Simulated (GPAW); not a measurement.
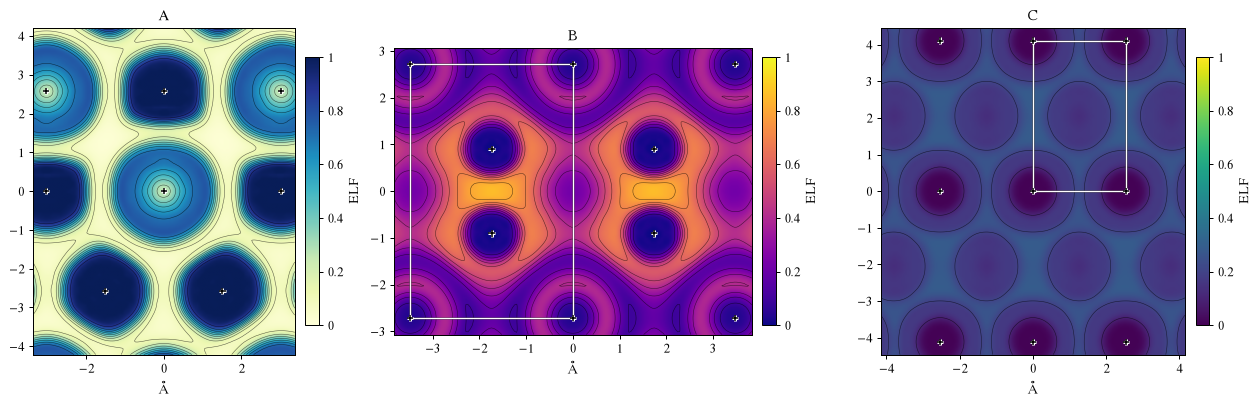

The ELF of 3 systems, each on a plane through atoms (crosses mark nuclei in the plane).

All numbers below come from GPAW, Kohn-Sham DFT of a periodic cell, PBEsol, PAW data sets made by gpaw-setup for the functional.

System 1: BaH$_{2}$, the (110) plane of the conventional cell. Space group P6₃/mmc; a structure from a database of computed crystals, not necessarily the ambient phase.

System 2: Cu, the (010) plane of the conventional cell. Space group P6₃/mmc; a structure from a database of computed crystals, not necessarily the ambient phase.

```
CELL_PARAMETERS angstrom
2.53410 0.00000 0.00000
-1.26705 2.19459 0.00000
0.00000 0.00000 4.11257
ATOMIC_POSITIONS crystal
Cu 0.66667 0.33333 0.75000
Cu 0.33333 0.66667 0.25000
```

System 3: HfB$_{2}$, the (110) plane of the conventional cell. Space group P6/mmm; computed pressure about −3 GPa in this cell.

```
CELL_PARAMETERS angstrom
3.14000 0.00000 0.00000
-1.57000 2.71932 0.00000
0.00000 0.00000 3.48000
ATOMIC_POSITIONS crystal
Hf 0.00000 0.00000 0.00000
B 0.66667 0.33333 0.50000
B 0.33333 0.66667 0.50000
```

### Match each panel to its system.

Panel A is system 1, BaH$_{2}$: the plane holds Ba and H. Ba–H (2.58 Å): the ELF climbs to about 1 towards the hydrogen (a hydride-like H with a filled shell, bound largely ionically). Panel B is system 3, HfB$_{2}$: the plane holds Hf and B. B–B (1.81 Å): the ELF peaks at about 0.85 between the atoms. Panel C is system 2, Cu: the plane holds Cu. Cu–Cu (2.53 Å): the ELF is about 0.20 at the midpoint (no shared electron pair shows on this line).

Time and hardware: 3 timed runs behind this (PBEsol single point; inputs of 2 to 6 atoms) took 45 to 52 s of wall time each, on one thread of various AMD EPYC, Arm Neoverse and Intel Xeon processors. The hosts were shared, so the times are rough.
